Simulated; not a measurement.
# Ta₂N: one change and its effect

System: Ta₂N (P-3m1, 3 atoms in the cell).
Method of run 1: DFT PBE, scalar-relativistic, plane waves, PAW, no spin polarisation.

The structure derives from a Materials Project entry. Text and figures count atoms from 1; the logs count them from 0 in places.

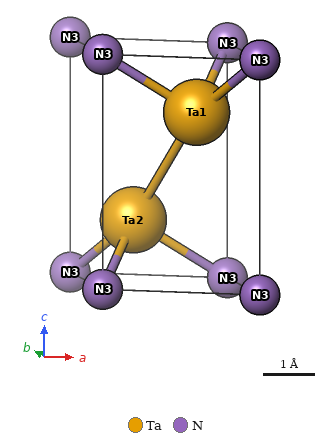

**Figure 1.** The structure (ball-and-stick view of the cell of the calculation, seen slightly off an axis; atoms are numbered from 1 in the order of the input). An atom can appear more than once, as a periodic image.

**Input, run 1**
```yaml
crystal:
  lattice:
    - [3.2561970584, 0.0, 0.0]
    - [-1.6280985292, 2.8199493723, 0.0]
    - [0.0, 0.0, 4.6377955592]
  atoms:
    - { symbol: Ta, position: [0.6666666667, 0.3333333333, 0.7449050322] }
    - { symbol: Ta, position: [0.3333333333, 0.6666666667, 0.2550949678] }
    - { symbol: "N", position: [0.0, 0.0, 0.0] }
basis:
  ecutwfc: 420
kpoints:
  mp_grid: { grid: [18, 18, 10] }
hamiltonian:
  xc: pbe
scf:
  occupations: { method: gaussian, width: 0.15 }
output:
  forces: true
  stress: true
  eigenvalues: true
```

Launched with:
```bash
dft run input.yaml --threads 2 --pin off --max-ram 5120MiB --backend cpu --events-out ev --progress --plain --runs-dir out
```

Hardware: 2 threads of Intel Xeon @ 2.90GHz (Ice Lake), 192 GiB of memory available, shared host.

**Output, shortened to warnings, some set-up lines, iterations and results (run 1)**
```
Basis set: ecut = 420 eV, 831 PW (Γ), exchange–correlation on 48×48×64 points (8 copies of the dense FFT grid, shifted against one another)
Symmetry: 12 space group operations
k-points: 330 of 3240
Initial density: superposition of atomic densities (neutral atoms: chi_scale 0, normalization atom), corrected by the library's trained network
[...]
SCF iter   1: F=—  HF=-20250.673518 eV  |F-HF|=—  |Δ(HF+E_count)|=         —  Δρ=5.07e-3  dr2=1.18e-2  ethr=1.77e-3  ⟨swp⟩=5.0  Hψ=29076  notcnv=0
SCF iter   2: F=—  HF=-20250.672562 eV  |F-HF|=—  |Δ(HF+E_count)|=   9.56e-4  Δρ=3.32e-3  dr2=6.37e-3  ethr=3.79e-5  ⟨swp⟩=1.1  Hψ=9282  notcnv=0
SCF iter   3: F=—  HF=-20250.671710 eV  |F-HF|=—  |Δ(HF+E_count)|=   8.52e-4  Δρ=9.04e-4  dr2=7.28e-4  ethr=2.05e-5  ⟨swp⟩=2.0  Hψ=8846  notcnv=0
SCF iter   4: F=—  HF=-20250.671555 eV  |F-HF|=—  |Δ(HF+E_count)|=   1.55e-4  Δρ=2.08e-4  dr2=1.44e-5  ethr=2.35e-6  ⟨swp⟩=2.1  Hψ=9264  notcnv=0
SCF iter   5: F=—  HF=-20250.671571 eV  |F-HF|=—  |Δ(HF+E_count)|=   1.64e-5  Δρ=6.36e-5  dr2=2.63e-6  ethr=4.64e-8  ⟨swp⟩=2.1  Hψ=10199  notcnv=0
SCF iter   6: F=—  HF=-20250.671571 eV  |F-HF|=—  |Δ(HF+E_count)|=   4.43e-7  Δρ=1.89e-5  dr2=1.74e-7  ethr=8.49e-9  ⟨swp⟩=2.2  Hψ=8963  notcnv=0
SCF iter   7: F=-20250.671571 eV  HF=-20250.671571 eV  |F-HF|=1.13e-9  |Δ(HF+E_count)|=   7.73e-9  Δρ=3.75e-6  dr2=4.01e-9  ethr=3.23e-10  ⟨swp⟩=4.9  Hψ=23477  notcnv=0
SCF 1 converged in 7 iterations: F = -20250.671571 eV  dr2 = 4.01e-9
SCF converged after 7 iterations
Free energy (F): -20250.671571 eV
Harris-Foulkes:  -20250.671571 eV  (|F-HF|=1.13e-9)
Internal energy: -20250.659158 eV  (E = F + TS)
E sigma→0 (E₀):  -20250.665364 eV
Entropy (-TS):   -0.012413 eV (-4.138 meV/atom)
Fermi energy:    18.633043 eV
--- Per-component energies (eV) ---
  E_band       = -205.705310
  E_kinetic    = 859.608166
  E_local      = -1294.445391  (includes V_loc(G=0)·N_el)
  E_nonlocal   = 72.952635
  E_hartree    = 442.328656
  E_xc         = -496.582806
  E_vxc        = -483.985833  (∫ρ·V_xc dr)
  E_paw        = -16919.889759  (= ΣΔE_a)
  E_vpaw       = -244.493127  (= ΣTr[D̂ρ^β])
  E_aug_tail   = 0.000396  (compensation charges beyond the density's cutoff)
  E_ewald      = -2914.631054
  E_smearing   = -0.012413  (= −TS)
  E_closure    = 0.000000  (closes the sum)
  Σ components = -20250.671571   (vs F -20250.671571, Δ=0.00e0)
--- Forces (eV/Å), atoms counted from 1 ---
  atom   1  Ta     0.00000000     0.00000000     0.91266069
  atom   2  Ta     0.00000000    -0.00000000    -0.91266069
  atom   3  N      0.00000000     0.00000000     0.00000000
  max |Σ_I F_I| component: 1.11e-16 eV/Å
--- Stress (GPa, compression-positive) ---
      -17.612644       0.000000       0.000000
        0.000000     -17.612644      -0.000000
        0.000000      -0.000000       3.674139
  P = ⅓ Tr σ = -10.5170 GPa (-105.170 kbar)
```

Run 2 used a changed input.

**The two runs side by side**

```csv
quantity,run 1,run 2
outcome,converged,converged
free energy per atom (eV),−6750.2239,−6750.2192
"energy per atom, smearing taken to zero (eV)",−6750.2218,−6750.2169
gap on the mesh (eV),0.00,0.00
pressure (GPa),−10.52,−16.62
volume per atom (Å³),14.20,14.57
largest force (eV/Å),0.913,0.823
SCF iterations,7,6
irreducible k-points,330,330
plane waves at Γ,831,891
wall time (shared host),6 s,8.3 s
```

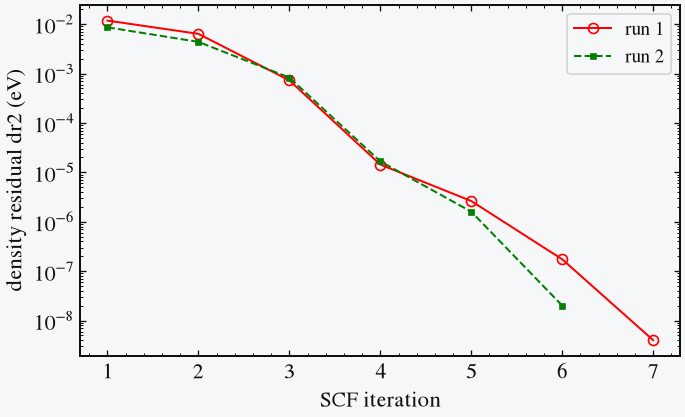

**Figure 2.** Convergence of the two runs: density residual dr2 against the SCF iteration. Run 1 takes 7 iterations in all, and run 2 takes 6.

Which change of the input explains these differences?

The change (lines with − go, lines with + come):
```diff
-    - [0.0, 0.0, 4.6377955592]
+    - [0.0, 0.0, 4.7598428107]
```

With the same functional and potentials, run 2 lies 4.7 meV per atom higher. The pressure goes from −10.52 to −16.62 GPa. The largest force goes from 0.913 to 0.823 eV/Å. The volume per atom goes from 14.20 to 14.57 Å³. The SCF takes 6 iterations against 7. The plane waves at Γ go from 831 to 891.

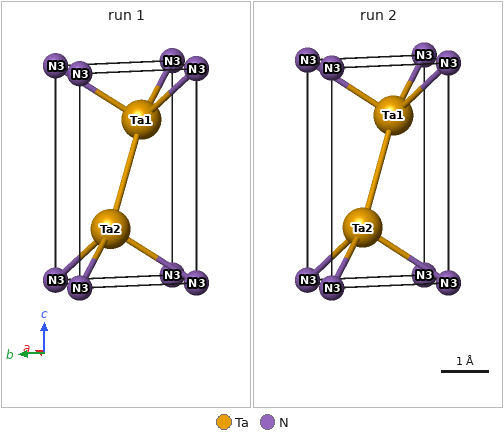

**Figure 3.** The two input geometries at one scale (ball-and-stick view of the cell of the calculation, seen at an oblique angle). No atom moves by more than 0.005 Å relative to the cell. The drawn cell changes as follows: a = b stay at 3.256 Å, c 4.638 → 4.760 Å (+2.6 %); the volume changes by +2.6 %. Among the contacts that change: Ta1–Ta2 3.022 → 3.071 Å, Ta1–N3 2.221 → 2.238 Å.

**Output, shortened to warnings, some set-up lines, iterations and results (run 2)**
```
Basis set: ecut = 420 eV, 891 PW (Γ), exchange–correlation on 48×48×64 points (8 copies of the dense FFT grid, shifted against one another)
Symmetry: 12 space group operations
k-points: 330 of 3240
Initial density: superposition of atomic densities (neutral atoms: chi_scale 0, normalization atom), corrected by the library's trained network
[...]
SCF iter   1: F=—  HF=-20250.658777 eV  |F-HF|=—  |Δ(HF+E_count)|=         —  Δρ=4.84e-3  dr2=8.63e-3  ethr=1.77e-3  ⟨swp⟩=5.0  Hψ=28829  notcnv=0
SCF iter   2: F=—  HF=-20250.658091 eV  |F-HF|=—  |Δ(HF+E_count)|=   6.86e-4  Δρ=3.06e-3  dr2=4.38e-3  ethr=2.78e-5  ⟨swp⟩=1.2  Hψ=9362  notcnv=0
SCF iter   3: F=—  HF=-20250.657738 eV  |F-HF|=—  |Δ(HF+E_count)|=   3.53e-4  Δρ=8.56e-4  dr2=8.29e-4  ethr=1.41e-5  ⟨swp⟩=2.0  Hψ=8742  notcnv=0
SCF iter   4: F=—  HF=-20250.657547 eV  |F-HF|=—  |Δ(HF+E_count)|=   1.92e-4  Δρ=2.11e-4  dr2=1.67e-5  ethr=2.67e-6  ⟨swp⟩=2.0  Hψ=9469  notcnv=0
SCF iter   5: F=—  HF=-20250.657525 eV  |F-HF|=—  |Δ(HF+E_count)|=   2.18e-5  Δρ=6.19e-5  dr2=1.60e-6  ethr=5.38e-8  ⟨swp⟩=2.0  Hψ=10085  notcnv=0
SCF iter   6: F=-20250.657525 eV  HF=-20250.657525 eV  |F-HF|=1.96e-8  |Δ(HF+E_count)|=   7.14e-8  Δρ=1.30e-5  dr2=2.01e-8  ethr=3.23e-10  ⟨swp⟩=3.6  Hψ=27741  notcnv=0
SCF 1 converged in 6 iterations: F = -20250.657525 eV  dr2 = 2.01e-8
SCF converged after 6 iterations
Free energy (F): -20250.657525 eV
Harris-Foulkes:  -20250.657525 eV  (|F-HF|=1.96e-8)
Internal energy: -20250.644128 eV  (E = F + TS)
E sigma→0 (E₀):  -20250.650826 eV
Entropy (-TS):   -0.013397 eV (-4.466 meV/atom)
Fermi energy:    18.142054 eV
--- Per-component energies (eV) ---
  E_band       = -221.910988
  E_kinetic    = 856.823066
  E_local      = -1327.005978  (includes V_loc(G=0)·N_el)
  E_nonlocal   = 72.282603
  E_hartree    = 451.348982
  E_xc         = -495.662035
  E_vxc        = -482.759989  (∫ρ·V_xc dr)
  E_paw        = -16919.448839  (= ΣΔE_a)
  E_vpaw       = -243.949034  (= ΣTr[D̂ρ^β])
  E_aug_tail   = 0.000368  (compensation charges beyond the density's cutoff)
  E_ewald      = -2888.982295
  E_smearing   = -0.013397  (= −TS)
  E_closure    = -0.000000  (closes the sum)
  Σ components = -20250.657525   (vs F -20250.657525, Δ=0.00e0)
--- Forces (eV/Å), atoms counted from 1 ---
  atom   1  Ta    -0.00000000     0.00000000     0.82346059
  atom   2  Ta     0.00000000    -0.00000000    -0.82346059
  atom   3  N      0.00000000     0.00000000     0.00000000
  max |Σ_I F_I| component: 1.11e-16 eV/Å
--- Stress (GPa, compression-positive) ---
      -21.243243       0.000000       0.000000
        0.000000     -21.243243      -0.000000
        0.000000      -0.000000      -7.364811
  P = ⅓ Tr σ = -16.6171 GPa (-166.171 kbar)
```

For both runs: Spin–orbit coupling is left out, which matters for Ta. The cell holds an odd number of electrons but the run has no spin polarisation.
